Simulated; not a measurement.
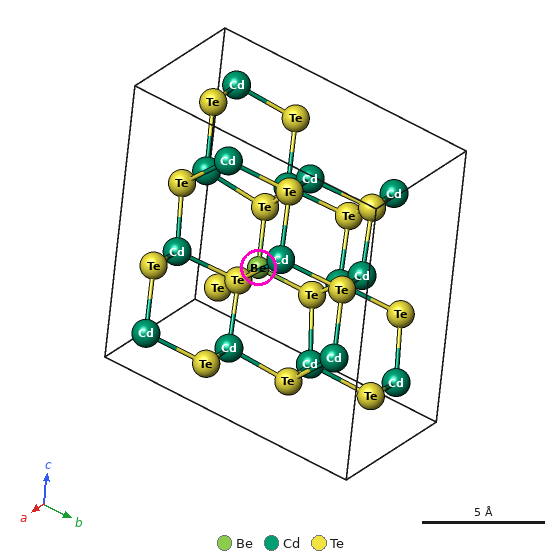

View slightly off an axis, drawn as a ball-and-stick model. Thin lines show the supercell, with boundary atoms drawn in all their periodic places. The host is CdTe, in a cell of 32 sites, and the cell is neutral. A ring marks the defect's site.

Where does the cell differ from the host, and how?

Beryllium on a cadmium site (a substitutional impurity). It is bonded to four Te in a tetrahedral arrangement at about 2.5 Å.

The atoms were relaxed in the host's cell with the program, DFT PBEsol, scalar-relativistic, plane waves, PAW.

The PBEsol relaxation behind this (32 atoms in its input) took 1.7 min on 8 threads of Arm Neoverse V2, with a peak memory of 3.6 GiB. The machine was shared, and the program was a development build.
